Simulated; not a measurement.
Given this structure:

Space group Cm (No. 8). a = 3.361 Å, b = 4.799 Å, c = 4.693 Å, α = 90.00°, β = 90.00°, γ = 90.00°
| atom | site | symmetry | x | y | z |
| --- | --- | --- | --- | --- | --- |
| Cd | 2a | m | 0.5000 | 0.5000 | 0.0000 |
| Ag | 2a | m | 0.4740 | 0.0000 | 0.4740 |

What would you see if this were drawn?

Answer. The formula is CdAg. Symmetry: Cm (No. 8), base-centred monoclinic lattice. Content of the cell: 2 Cd, 2 Ag (Z = 2). Numbers of contacts at bonding distance: Cd 8 and Ag 8.

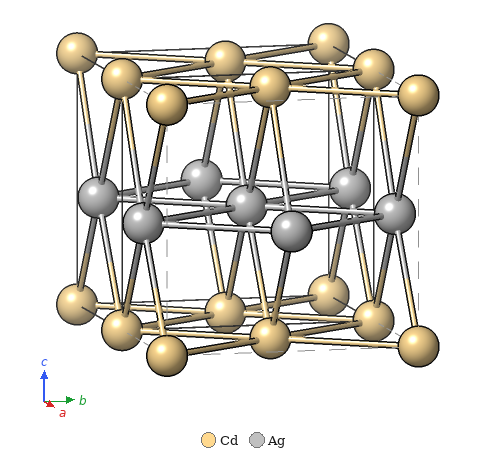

Crystal structure, ball-and-stick style, seen slightly off an axis. A block of 2×1×1 cells is shown, with one conventional unit cell in solid outline. Colours: cadmium orange, silver light grey.

It derives from a structure listed in the Materials Project. The cell was then strained or its atoms displaced on purpose. The program was used for an electronic-structure calculation on it.

Run time: the PBEsol single point behind this (2 atoms in its input) took 17 s of wall time on one thread (processor not recorded). The program was a development build.
